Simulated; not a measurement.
AlNi and related structures: several calculations on one system

### Relaxation

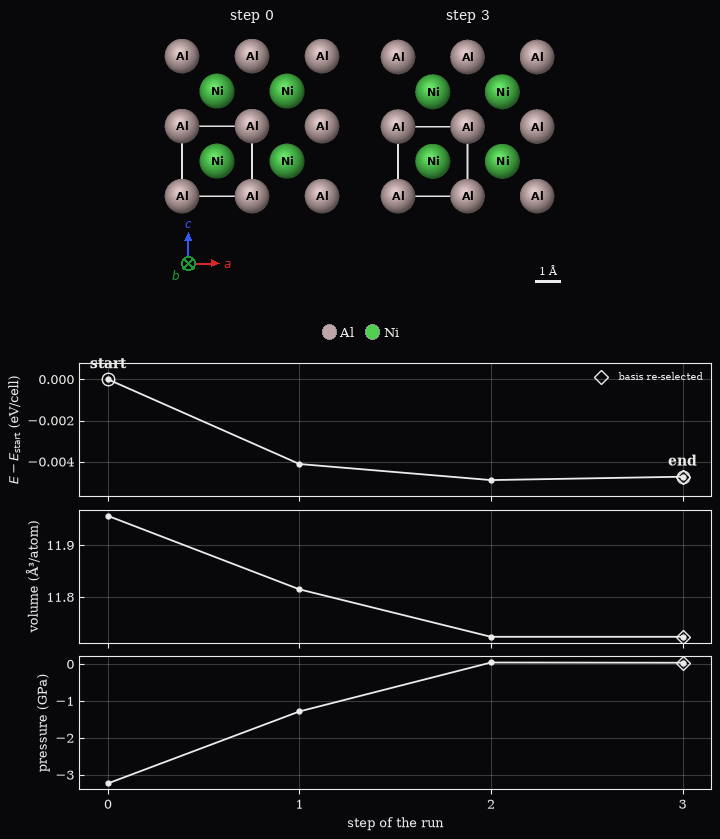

First and last geometry of a relaxation of crystalline AlNi (set up in Pm-3m), with the history of the run. The picture is a spheres-only view of the cell of the calculation, repeated 2 × 1 × 2 with one cell outlined, seen along the b axis.

Method: DFT PBEsol, scalar-relativistic, plane waves, PAW. (plane-wave cutoff 420 eV; k-point mesh 14 × 14 × 14; occupations gaussian; smearing width 0.1 eV; no spin polarisation; cell and atoms relaxed; force threshold 0.005 eV/Å; at most 80 steps)

> Read the history and describe the run.

It converged. No atom moves by more than 0.005 Å relative to the cell. The volume changes by −1.9 %, with a = b = c 2.881 → 2.862 Å (−0.7 %). Among the contacts that change: Al–Ni 2.495 → 2.479 Å. The space group stays Pm-3m (No. 221). The energy falls by 4.7 meV per cell of the calculation in 2 accepted moves (3 points after the start). All forces vanish by symmetry, so only the cell relaxes. Pressure: −3.23 GPa at the start and 0.04 GPa at the end. At 1 point the geometry stayed and the basis and grid were re-selected for the new cell (energy shift of 0.2 meV per cell of the calculation at most each time).

### Relaxation

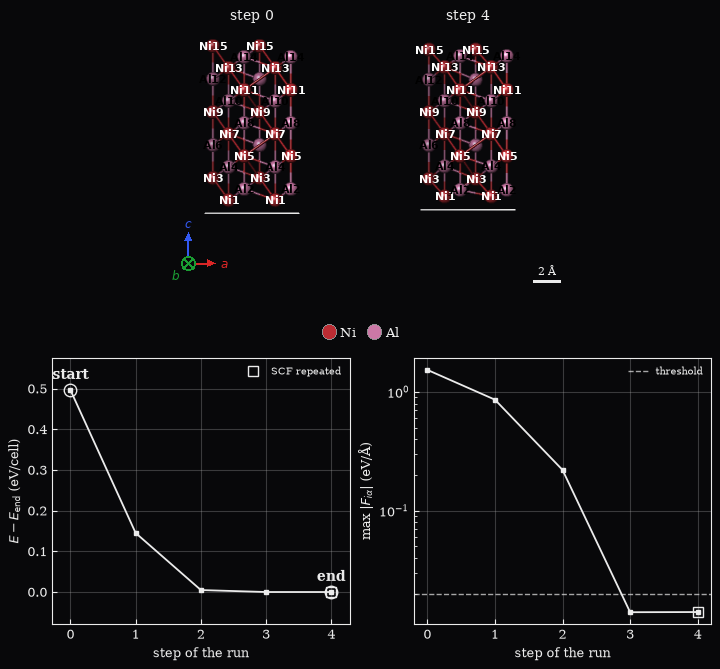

First and last geometry of a relaxation of a slab of composition Al7Ni8 (cut from the Pm-3m phase), with the history of the run. Style: ball-and-stick. Shown: the 2 × 1 repeat of the cell, outlined in the plane, without the vacuum (origin shifted), along the b axis.

Case: (1 1 1) slab, atoms relaxed. The slab is the (1 1 1) face of AlNi.

These are results of DFT PBEsol, scalar-relativistic, plane waves, PAW, not measurements. Set-up: plane-wave cutoff 420 eV; k-point mesh 9 × 9 × 1; occupations gaussian; smearing width 0.1 eV; no spin polarisation; dipole correction; atoms relaxed in a fixed cell; force threshold 0.02 eV/Å; at most 60 steps.

> What do the curves and the structures tell?

It converged. After 3 accepted moves (4 points after the start) the energy has fallen by 0.497 eV per cell of the calculation. Largest force component: 1.5 eV/Å at the start, 0.014 eV/Å at the end. 1 step only repeated the SCF at the same geometry. The largest moves relative to the structure's centre, 0.27 Å, are those of Ni1 and Ni15. Ni1 goes along the normal (+c). Largest moves by element: Ni 0.27 Å, Al 0.07 Å. The cell doesn't change. Some distances before and after: Al12–Ni15 2.479 → 2.262 Å, Ni13–Ni15 2.862 → 2.684 Å, Al14–Ni15 2.479 → 2.387 Å, Al2–Ni5 2.479 → 2.539 Å. The run took 2.8 min on 2 threads of Intel(R) Xeon(R) Platinum 8488C (Sapphire Rapids), with other jobs on the host, peak memory 0.98 GiB.

### A change

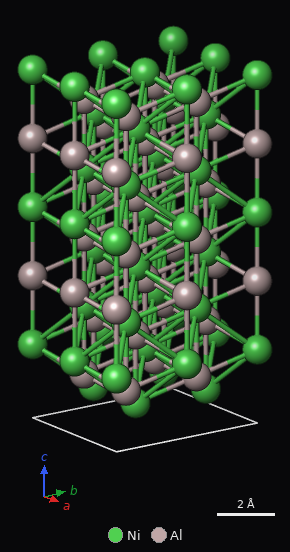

This is a (1 1 1) slab of AlNi as cut from the relaxed bulk. Style: ball-and-stick. Shown: the 2 × 2 repeat of the cell, outlined in the plane, without the vacuum, slightly off an axis.

Computed with DFT PBEsol, scalar-relativistic, plane waves, PAW. Set-up: plane-wave cutoff 420 eV; occupations gaussian; smearing width 0.1 eV; no spin polarisation. The k-mesh is chosen for each cell (9×9×21, 9×9×1).

The variant: The atoms of the slab are relaxed at the bulk's in-plane cell.

Input file:
```yaml
crystal:
  lattice:
    - [4.0477133473, 0.0, 0.0]
    - [-2.0238566737, 3.505422586, 0.0]
    - [0.0, 0.0, 26.5673043804]
  atoms:
    - { symbol: Ni, position: [0.3333333333, 0.6666666667, 0.282301881] }
    - { symbol: Al, position: [0.6666666667, 0.3333333333, 0.3134016123] }
    - { symbol: Ni, position: [0.0, 0.0, 0.3445013436] }
    - { symbol: Al, position: [0.3333333333, 0.6666666667, 0.3756010749] }
    - { symbol: Ni, position: [0.6666666667, 0.3333333333, 0.4067008061] }
    - { symbol: Al, position: [0.0, 0.0, 0.4378005374] }
    - { symbol: Ni, position: [0.3333333333, 0.6666666667, 0.4689002687] }
    - { symbol: Al, position: [0.6666666667, 0.3333333333, 0.5] }
    - { symbol: Ni, position: [0.0, 0.0, 0.5310997313] }
    - { symbol: Al, position: [0.3333333333, 0.6666666667, 0.5621994626] }
    - { symbol: Ni, position: [0.6666666667, 0.3333333333, 0.5932991939] }
    - { symbol: Al, position: [0.0, 0.0, 0.6243989251] }
    - { symbol: Ni, position: [0.3333333333, 0.6666666667, 0.6554986564] }
    - { symbol: Al, position: [0.6666666667, 0.3333333333, 0.6865983877] }
    - { symbol: Ni, position: [0.0, 0.0, 0.717698119] }
basis:
  ecutwfc: 420
kpoints:
  mp_grid: { grid: [9, 9, 1] }
hamiltonian:
  xc: pbesol
scf:
  occupations: { method: gaussian, width: 0.1 }
output:
  forces: true
  eigenvalues: true
  write_density: true
  write_potential: true
  elf: true
  volumetric_format: npy
relax:
  adjacent_minimum: "off"
  f_tol: 0.02
  max_steps: 60
efield:
  axis: 3
  dipole_correction: true
  ramp_width: 0.04
```

Command:
```bash
dft run input.yaml --threads 2 --pin off --max-ram 5120MiB --backend cpu --events-out ev --progress --plain --runs-dir out
```

Question: Predict the response.

Answer: The slab isn't stoichiometric; relaxing it gains 0.281 J/m². The top spacing, between the Ni and Al planes, goes from 0.83 to 0.49 Å (−41.0 %), the bottom one (Ni to Al) from 0.83 to 0.49 Å (−41.0 %). The cell stays as it was. The largest moves relative to the structure's centre, 0.27 Å, are those of Ni1 and Ni15. Ni1 goes along the normal (+c). Largest moves by element: Ni 0.27 Å, Al 0.07 Å. Among the bonded contacts that change: Al–Ni 2.479 → 2.262 to 2.539 Å, Ni–Ni 2.862 → 2.684 to 2.894 Å.

The changed structure in the same view:

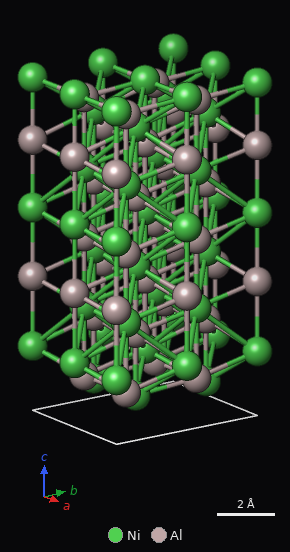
